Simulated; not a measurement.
# Nudged elastic band of Au$_{3}$Te$_{8}$Cl$_{4}$ (part 3 of 3)

Au$_{3}$Te$_{8}$Cl$_{4}$ (defect cell, 15 atoms in the cell); DFT with PBE, PAW plane waves, no spin polarisation; cutoff 420 eV, 2×3×2 k-mesh, cold smearing of 0.15 eV. The structure derives from an entry of the Crystallography Open Database.

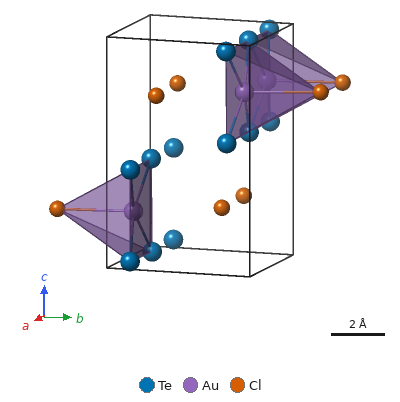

Fig. 1: The input geometry (polyhedral view of the cell of the calculation, seen slightly off an axis; polyhedra are completed across the faces of the cell).

Output, continued
```
  k-point 1: bands = ["-97.3184", "-97.3011", "-97.2539", "-48.9415", "-48.9349", "-48.9310", "-48.8737", "-48.8625", "-48.7889", "-48.4661", "-48.4433", "-48.4225", "-29.3238", "-29.3102", "-29.2982", "-29.2862", "-29.2758", "-29.2724", "-29.1993", "-29.1990", "-29.1869", "-29.1861", "-29.0386", "-29.0266", "-29.0232", "-29.0120", "-29.0107", "-29.0002", "-28.9912", "-28.9818", "-28.9766", "-28.9744", "-28.9612", "-28.9161", "-28.9095", "-28.8848", "-28.8809", "-28.8794", "-28.8771", "-28.8728", "-28.8674", "-28.8614", "-28.8482", "-28.8376", "-28.8291", "-28.8057", "-28.8033", "-28.7983", "-28.7642", "-28.7479", "-28.7406", "-28.7166", "-6.5555", "-6.3414", "-5.9775", "-5.7539", "-4.4928", "-4.2827", "-4.0137", "-3.6677", "-2.3201", "-2.3011", "-1.8799", "-1.3319", "2.0755", "2.2887", "2.4038", "2.6642", "3.0930", "3.1305", "3.2413", "3.2707", "3.5684", "3.7930", "3.8244", "3.9522", "3.9845", "4.0168", "4.1492", "4.2094", "4.2193", "4.2739", "4.3638", "4.7359", "4.7637", "5.0049", "5.0120", "5.1269", "5.2892", "5.3779", "5.4745", "5.6504", "5.7469", "5.7833", "6.0431", "6.1873", "6.4623", "6.6022", "6.7307", "6.9402", "7.0272", "7.0397", "7.2106", "7.2566", "7.7743", "7.8779", "8.5894", "8.8599", "9.6050", "9.6147", "9.6763", "10.3079", "10.6672", "10.8728", "10.9661", "11.6154", "11.7919", "11.9394", "12.4588", "13.0373", "13.3986", "13.7385", "13.9525", "14.1140", "14.7608", "14.8881", "15.2011", "15.3232"]
  k-point 2: bands = ["-97.3184", "-97.3011", "-97.2539", "-48.9415", "-48.9349", "-48.9310", "-48.8737", "-48.8625", "-48.7889", "-48.4660", "-48.4433", "-48.4225", "-29.3239", "-29.3102", "-29.2985", "-29.2862", "-29.2756", "-29.2723", "-29.1993", "-29.1990", "-29.1869", "-29.1861", "-29.0391", "-29.0262", "-29.0231", "-29.0119", "-29.0108", "-29.0002", "-28.9924", "-28.9818", "-28.9766", "-28.9713", "-28.9635", "-28.9164", "-28.9088", "-28.8849", "-28.8809", "-28.8794", "-28.8775", "-28.8722", "-28.8674", "-28.8613", "-28.8481", "-28.8376", "-28.8291", "-28.8057", "-28.8033", "-28.7982", "-28.7642", "-28.7478", "-28.7406", "-28.7166", "-6.5262", "-6.3354", "-5.8907", "-5.7543", "-4.7115", "-4.0998", "-4.0168", "-3.5114", "-2.8220", "-2.2413", "-2.0387", "-1.2814", "1.7689", "2.2478", "2.6398", "2.8778", "2.9816", "3.1116", "3.3227", "3.5169", "3.6037", "3.6834", "3.8091", "3.8441", "3.9770", "4.1034", "4.1688", "4.1984", "4.3034", "4.4971", "4.5241", "4.5635", "4.7019", "4.9606", "5.0306", "5.1078", "5.4691", "5.5832", "5.6380", "5.7833", "5.7977", "6.0921", "6.2043", "6.3926", "6.4463", "6.6898", "6.7356", "6.8034", "7.0587", "7.2822", "7.3295", "7.3710", "7.6035", "8.1436", "8.2366", "8.4192", "9.3554", "9.7538", "9.9387", "10.0201", "10.0605", "10.4844", "10.8521", "11.0345", "11.2903", "11.6111", "12.4071", "12.9497", "13.2191", "13.5777", "13.7981", "14.1839", "14.6520", "14.7109", "15.1026", "15.4786"]
  k-point 7: bands = ["-97.3184", "-97.3011", "-97.2539", "-48.9415", "-48.9349", "-48.9311", "-48.8737", "-48.8625", "-48.7889", "-48.4660", "-48.4433", "-48.4225", "-29.3238", "-29.3102", "-29.2982", "-29.2862", "-29.2758", "-29.2724", "-29.1993", "-29.1990", "-29.1869", "-29.1861", "-29.0387", "-29.0266", "-29.0231", "-29.0120", "-29.0107", "-29.0002", "-28.9915", "-28.9818", "-28.9766", "-28.9746", "-28.9610", "-28.9160", "-28.9093", "-28.8849", "-28.8809", "-28.8795", "-28.8770", "-28.8727", "-28.8674", "-28.8613", "-28.8481", "-28.8376", "-28.8291", "-28.8057", "-28.8033", "-28.7982", "-28.7642", "-28.7478", "-28.7406", "-28.7166", "-6.4941", "-6.3591", "-5.8600", "-5.7935", "-4.4779", "-4.2696", "-4.0598", "-3.8046", "-2.3858", "-2.3465", "-2.0120", "-1.4537", "2.4227", "2.4883", "2.7272", "2.7738", "3.0176", "3.1298", "3.2245", "3.3313", "3.4889", "3.5552", "3.5857", "3.7319", "3.7974", "3.9706", "4.0662", "4.3071", "4.3550", "4.5198", "4.5467", "4.6888", "4.7417", "4.9138", "4.9546", "5.3206", "5.4949", "5.5496", "5.6088", "5.6795", "5.7554", "6.0184", "6.0707", "6.4610", "6.6763", "6.7457", "6.8573", "6.9870", "7.0017", "7.1117", "7.1806", "7.5749", "7.6593", "7.7306", "7.9304", "8.8558", "8.8901", "9.0987", "9.3975", "10.1262", "10.2182", "10.5150", "10.9350", "11.5850", "11.7237", "12.1571", "12.9525", "13.2614", "13.5044", "14.1645", "14.4242", "14.5680", "14.8157", "15.0490", "15.1330", "15.4131"]
this run last wrote the band of iteration 14 to [file]
--- NEB band (7 images, 14 band iterations, 649 SCF iterations, 222 more in tests of the images' electronic states and relaxations of end points) ---
  forward barrier  = 1.223739 eV
  backward barrier = 1.223691 eV
  lagrangian_above_aufbau_ev (what the smearing adds, to first order; not taken off the barriers): saddle image +0.001902 eV, end points +0.011354 and +0.011301 eV
  climbing image's point = of an order that was not read
  energies are F+E_penalty+E_count in eV, relative to image 0
  image     s (Å)  Δ vs image 0  max|band force component| (eV/Å)
      0    0.0000      0.000000                                 —
      1    0.9746      0.554269                          7.198e-3
      2    1.9492      1.153378                          1.408e-2
  *   3    2.9238      1.223739                          2.742e-2
      4    4.0515      1.093973                          4.914e-2
      5    5.1792      0.370231                          2.861e-2
      6    6.3073      0.000049                                 —
  climbing-image geometry (image 3):
  cell:  # Å, volume = 431.2527 Å³
    - [8.120728, 0.0, 0.0]
    - [2.030182, -5.993077, 0.0]
    - [0.0, 0.0, -8.861088]
  atoms:
    - { symbol: Te, position: [0.30491577503698886, 0.7826315480203597, 0.962227596636106] }
    - { symbol: Te, position: [0.20061637815947914, 0.21108208971164635, 0.4116403751780034] }
    - { symbol: Te, position: [0.19744983509470498, 0.2092491384769649, 0.08971150889368035] }
    - { symbol: Te, position: [0.3038388662839728, 0.7852648091361021, 0.5393536006027845] }
    - { symbol: Au, position: [0.053843414939695994, 0.8493733043640582, 0.7499273947842967] }
    - { symbol: Cl, position: [0.39396929158351346, 0.3484444223543056, 0.7485029512902319] }
    - { symbol: Cl, position: [0.08585949529499884, 0.6702374059614146, 0.2514677534054589] }
    - { symbol: Te, position: [0.7977706870738708, 0.8198761066424821, 0.9364117565834916] }
    - { symbol: Te, position: [0.6728675212007075, 0.25274166063030096, 0.46775854925691307] }
    - { symbol: Te, position: [0.699495332095607, 0.2555165398807353, 0.03265200295311567] }
    - { symbol: Te, position: [0.7966813369901197, 0.81738805896916, 0.5648237353108181] }
    - { symbol: Au, position: [0.5249694880903717, 0.8460401530850272, 0.7515810901861154] }
    - { symbol: Au, position: [0.7519709909531229, -0.041809485128798375, 0.2492813021220016] }
    - { symbol: Cl, position: [0.9162960142410795, 0.3581081736526533, 0.7548098937301911] }
    - { symbol: Cl, position: [0.5849083529617662, 0.658382064243587, 0.25038423406679106] }
```

The last band as extended XYZ (Å, eV, eV/Å)
```
15
Lattice="8.1207 0.0000 0.0000 2.0302 -5.9931 0.0000 0.0000 0.0000 -8.8611" Properties=species:S:1:pos:R:3:forces:R:3 image=0 energy=-99608.68512
Te    4.0440   -4.6773   -8.4050   -0.0007   0.0018   0.0036
Te    2.1204   -1.2760   -3.7102   -0.0007   0.0093   0.0024
Te    2.1044   -1.2781   -0.7020   -0.0077   0.0017   0.0025
Te    4.0438   -4.6825   -4.8838   -0.0001  -0.0081  -0.0047
Au    2.0093   -5.0901   -6.6457    0.0019   0.0010   0.0021
Cl    4.3323   -2.0088   -6.6649   -0.0015  -0.0003  -0.0016
Cl    2.0550   -3.9590   -2.2176    0.0024  -0.0064  -0.0036
Te    8.0930   -4.6702   -8.4213    0.0033   0.0077   0.0055
Te    5.7901   -1.2462   -3.7326    0.0064  -0.0031   0.0021
Te    5.7836   -1.2466   -0.6982   -0.0036  -0.0040   0.0001
Te    8.0957   -4.6709   -4.8732    0.0027   0.0016  -0.0044
Au    6.0786   -4.9633   -6.6450   -0.0027  -0.0013   0.0018
Au    8.0031   -1.1028   -2.2137    0.0000  -0.0022   0.0013
Cl    8.6125   -2.0474   -6.7029    0.0011   0.0063  -0.0042
Cl    5.9036   -3.9622   -2.2391   -0.0008  -0.0042  -0.0028
15
Lattice="8.1207 0.0000 0.0000 2.0302 -5.9931 0.0000 0.0000 0.0000 -8.8611" Properties=species:S:1:pos:R:3:forces:R:3 image=1 energy=-99608.13085
Te    4.0422   -4.6336   -8.4563   -0.0344   0.0431   0.0333
Te    1.9406   -1.1741   -3.6793   -0.1166   0.0444  -0.0189
Te    1.9646   -1.1715   -0.7693   -0.1025   0.0415   0.0030
Te    4.0409   -4.6346   -4.8517   -0.0309   0.0511  -0.0424
Au    2.0546   -5.1203   -6.6531   -0.0765   0.0277  -0.0040
Cl    4.1797   -2.0494   -6.6339    0.0303   0.0265   0.0053
Cl    2.1312   -3.9132   -2.2134   -0.0947   0.0313  -0.0022
Te    8.0806   -4.8434   -8.3760   -0.0558   0.0643  -0.0363
Te    5.8053   -1.4370   -3.9610   -0.0693   0.0867   0.1237
Te    5.8512   -1.4395   -0.4930   -0.1278   0.0861  -0.1199
Te    8.0760   -4.8423   -4.9310   -0.0575   0.0643   0.0341
Au    6.0185   -5.0128   -6.6556    0.0122   0.0297  -0.0009
Au    7.6030   -0.4980   -2.2440    0.7181  -0.5777   0.0070
Cl    8.4702   -2.0987   -6.6293    0.0378   0.0241   0.0140
Cl    6.1356   -4.0128   -2.2121   -0.0323  -0.0428   0.0043
15
Lattice="8.1207 0.0000 0.0000 2.0302 -5.9931 0.0000 0.0000 0.0000 -8.8611" Properties=species:S:1:pos:R:3:forces:R:3 image=2 energy=-99607.53174
Te    4.0258   -4.6770   -8.4900   -0.0184  -0.0055   0.0003
Te    2.0043   -1.2158   -3.6540   -0.0154   0.0113  -0.0036
Te    2.0268   -1.2141   -0.7729   -0.0083   0.0085   0.0082
Te    4.0239   -4.6839   -4.8123   -0.0138  -0.0047  -0.0040
Au    2.0808   -5.1455   -6.6498   -0.0243  -0.0132  -0.0009
Cl    4.1092   -2.0749   -6.6330    0.0234   0.0034   0.0103
Cl    2.1784   -3.9426   -2.2093    0.0115   0.0110   0.0130
Te    8.0890   -4.9026   -8.3369   -0.0140   0.0038  -0.0052
Te    5.8284   -1.5247   -4.0806   -0.0348  -0.0090   0.0066
Te    5.9333   -1.5229   -0.3822   -0.0317   0.0093  -0.0208
Te    8.0847   -4.9018   -4.9667   -0.0063   0.0033   0.0107
Au    5.9642   -5.0406   -6.6551   -0.0170   0.0134  -0.0014
Au    6.8507    0.0618   -2.2581    0.1131  -0.0312  -0.0197
Cl    8.3927   -2.1252   -6.6438    0.0310   0.0054   0.0055
Cl    6.1272   -3.9713   -2.2183    0.0050  -0.0057   0.0010
15
Lattice="8.1207 0.0000 0.0000 2.0302 -5.9931 0.0000 0.0000 0.0000 -8.8611" Properties=species:S:1:pos:R:3:forces:R:3 image=3 energy=-99607.46138
Te    4.0650   -4.6904   -8.5264   -0.0259   0.0051   0.0039
Te    2.0577   -1.2650   -3.6476    0.0092  -0.0026   0.0035
Te    2.0282   -1.2540   -0.7949   -0.0021  -0.0004  -0.0037
Te    4.0616   -4.7062   -4.7793    0.0202   0.0068  -0.0028
Au    2.1616   -5.0904   -6.6452   -0.0081  -0.0031  -0.0127
Cl    3.9067   -2.0883   -6.6326   -0.0029   0.0076   0.0165
Cl    2.0579   -4.0168   -2.2283   -0.0084  -0.0050   0.0083
Te    8.1430   -4.9136   -8.2976    0.0232   0.0132  -0.0063
Te    5.9773   -1.5147   -4.1448   -0.0032  -0.0023   0.0036
Te    6.1992   -1.5313   -0.2893    0.0283  -0.0003  -0.0246
Te    8.1291   -4.8987   -5.0050   -0.0208   0.0144   0.0139
Au    5.9807   -5.0704   -6.6598    0.0023  -0.0118   0.0063
Au    6.0217    0.2506   -2.2089   -0.0079  -0.0157   0.0018
Cl    8.1680   -2.1462   -6.6884   -0.0112  -0.0160  -0.0004
Cl    6.0865   -3.9457   -2.2187    0.0073   0.0100  -0.0073
15
Lattice="8.1207 0.0000 0.0000 2.0302 -5.9931 0.0000 0.0000 0.0000 -8.8611" Properties=species:S:1:pos:R:3:forces:R:3 image=4 energy=-99607.59115
Te    4.0042   -4.6526   -8.5170   -0.0210  -0.0221  -0.0008
Te    1.9914   -1.2226   -3.6045    0.0286   0.0306  -0.0100
Te    1.6212   -1.2096   -0.7702   -0.0727   0.0414   0.0462
Te    4.0902   -4.6666   -4.7674    0.0038  -0.0267   0.0223
Au    2.1404   -4.9298   -6.6051    0.0073  -0.0131   0.0160
Cl    4.1011   -2.0833   -6.8740    0.0301   0.0065  -0.0512
Cl    1.8287   -3.9669   -2.2950    0.0166  -0.0102  -0.0198
Te    8.1451   -4.8705   -8.3109    0.0098   0.0115   0.0275
Te    6.3463   -1.5286   -4.1087   -0.0182   0.0307   0.0026
Te    6.4307   -1.4799   -0.2726    0.0039   0.0282   0.0033
Te    8.1427   -4.9300   -4.9406    0.0391  -0.0089  -0.0208
Au    5.9966   -5.1569   -6.6495    0.0032  -0.0225   0.0060
Au    5.2510   -0.0960   -2.1813   -0.0310  -0.0363   0.0285
Cl    8.2446   -2.1251   -6.6900    0.0177   0.0276  -0.0361
Cl    6.0352   -3.9624   -2.1839   -0.0174  -0.0368  -0.0136
15
Lattice="8.1207 0.0000 0.0000 2.0302 -5.9931 0.0000 0.0000 0.0000 -8.8611" Properties=species:S:1:pos:R:3:forces:R:3 image=5 energy=-99608.31489
Te    4.0354   -4.5904   -8.4621    0.0584   0.0622   0.0522
Te    2.0415   -1.1763   -3.6534    0.0906   0.0443  -0.0299
Te    1.9166   -1.1758   -0.7695    0.2773   0.0342   0.0080
Te    4.0724   -4.5988   -4.8297    0.0178   0.0463  -0.0429
Au    2.0922   -4.9651   -6.6271   -0.0085  -0.0440  -0.0145
Cl    3.9727   -2.0651   -6.7755   -0.0780   0.0189   0.0592
Cl    1.8685   -3.9429   -2.2802    0.0835   0.0160  -0.0012
Te    8.1544   -4.8066   -8.3573    0.0404   0.0627  -0.0188
Te    6.3484   -1.4305   -3.9505    0.0094   0.0767   0.1382
Te    6.3638   -1.3781   -0.4703   -0.0439   0.0795  -0.1696
Te    8.1485   -4.8556   -4.9080    0.0432   0.0637   0.0168
Au    6.0374   -5.0996   -6.6505    0.0719   0.0339   0.0037
Au    4.4461   -0.7176   -2.1969   -0.5897  -0.5266  -0.0114
Cl    8.1352   -2.0881   -6.6551   -0.0404   0.0447   0.0160
Cl    6.0611   -3.9903   -2.1884    0.0679  -0.0126  -0.0058
15
Lattice="8.1207 0.0000 0.0000 2.0302 -5.9931 0.0000 0.0000 0.0000 -8.8611" Properties=species:S:1:pos:R:3:forces:R:3 image=6 energy=-99608.68507
Te    4.0374   -4.6718   -8.4286   -0.0040  -0.0001  -0.0088
Te    1.7251   -1.2477   -3.7446   -0.0036  -0.0012   0.0006
Te    1.7310   -1.2475   -0.7091    0.0000  -0.0005  -0.0011
Te    4.0342   -4.6708   -4.8827   -0.0002   0.0049   0.0067
Au    2.0194   -4.9646   -6.6576    0.0015   0.0003  -0.0021
Cl    4.5506   -2.0434   -6.6031    0.0021  -0.0007   0.0037
Cl    1.8419   -3.9640   -2.2051    0.0019   0.0002   0.0026
Te    8.1049   -4.6814   -8.4167    0.0006  -0.0026  -0.0129
Te    6.1651   -1.2767   -3.7403   -0.0041  -0.0009   0.0037
Te    6.1806   -1.2737   -0.7313    0.0042   0.0010  -0.0056
Te    8.1051   -4.6762   -4.8996   -0.0001   0.0011   0.0097
Au    6.0707   -5.0905   -6.6572    0.0010  -0.0002   0.0004
Au    3.9431   -1.1039   -2.2282    0.0024   0.0013  -0.0027
Cl    8.3909   -2.0090   -6.6480   -0.0009  -0.0002   0.0048
Cl    6.1193   -3.9596   -2.2261   -0.0009  -0.0024   0.0010
```

This output came from the following input.

Input file
```yaml
crystal:
  lattice:
    - [8.120728, 0.0, 0.0]
    - [2.030182, -5.993077, 0.0]
    - [0.0, 0.0, -8.861088]
  atoms:
    - { symbol: Te, position: [0.30599522, 0.78074659, 0.9489512] }
    - { symbol: Te, position: [0.19577859, 0.22334708, 0.45170906] }
    - { symbol: Te, position: [0.19775603, 0.22219298, 0.05521088] }
    - { symbol: Te, position: [0.30404346, 0.78336531, 0.55148759] }
    - { symbol: Au, position: [0.03911211, 0.82879539, 0.75231859] }
    - { symbol: Cl, position: [0.42027818, 0.31865535, 0.75601129] }
    - { symbol: Cl, position: [0.07715604, 0.67772585, 0.25076897] }
    - { symbol: Te, position: [0.80047031, 0.77248321, 0.94727172] }
    - { symbol: Te, position: [0.69737897, 0.21802739, 0.4529127] }
    - { symbol: Te, position: [0.69392557, 0.22437773, 0.04940565] }
    - { symbol: Te, position: [0.80345791, 0.77829901, 0.54980727] }
    - { symbol: Au, position: [0.54621253, 0.82468826, 0.74915161] }
    - { symbol: Au, position: [0.95314117, 0.17234222, 0.247793] }
    - { symbol: Cl, position: [0.92217185, 0.32134626, 0.75018339] }
    - { symbol: Cl, position: [0.577929, 0.67619068, 0.24625564] }
kpoints:
  mp_grid: { grid: [2, 3, 2] }
magnetization:
  spin_polarized: false
scf:
  occupations: { method: cold, width: 0.15 }
hamiltonian:
  pseudopotentials: { kind: paw }
  xc: pbe
basis:
  ecutwfc: 420
neb:
  images: 5
  relax_end_points: true
  climbing: true
  f_tol: 0.1
  max_iterations: 40
  order_check: false
  final_atoms:
    - { symbol: Te, position: [0.30599522, 0.78074659, 0.9489512] }
    - { symbol: Te, position: [0.19577859, 0.22334708, 0.45170906] }
    - { symbol: Te, position: [0.19775603, 0.22219298, 0.05521088] }
    - { symbol: Te, position: [0.30404346, 0.78336531, 0.55148759] }
    - { symbol: Au, position: [0.03911211, 0.82879539, 0.75231859] }
    - { symbol: Cl, position: [0.42027818, 0.31865535, 0.75601129] }
    - { symbol: Cl, position: [0.07715604, 0.67772585, 0.25076897] }
    - { symbol: Te, position: [0.80047031, 0.77248321, 0.94727172] }
    - { symbol: Te, position: [0.69737897, 0.21802739, 0.4529127] }
    - { symbol: Te, position: [0.69392557, 0.22437773, 0.04940565] }
    - { symbol: Te, position: [0.80345791, 0.77829901, 0.54980727] }
    - { symbol: Au, position: [0.54621253, 0.82468826, 0.74915161] }
    - { symbol: Au, position: [0.45443285, 0.17222758, 0.25038337] }
    - { symbol: Cl, position: [0.92217185, 0.32134626, 0.75018339] }
    - { symbol: Cl, position: [0.577929, 0.67619068, 0.24625564] }
```

Run as:
```bash
dft run input.yaml --threads 4 --pin off --max-ram 8192MiB --backend cpu --events-out ev --progress --plain --runs-dir out
```

Results in brief

```tsv
quantity	value
outcome	converged
highest image above the start	1.224 eV
highest image above the end	1.224 eV
electrons treated	213
hardware	4 threads of an x86-64 CPU, shared host
wall time	25 min (CPU time 79 min)
peak memory	2.8 GiB
```

Remarks

Spin–orbit coupling is left out, which matters for Au. The cell holds an odd number of electrons but the run has no spin polarisation. The order of the saddle point was not checked.
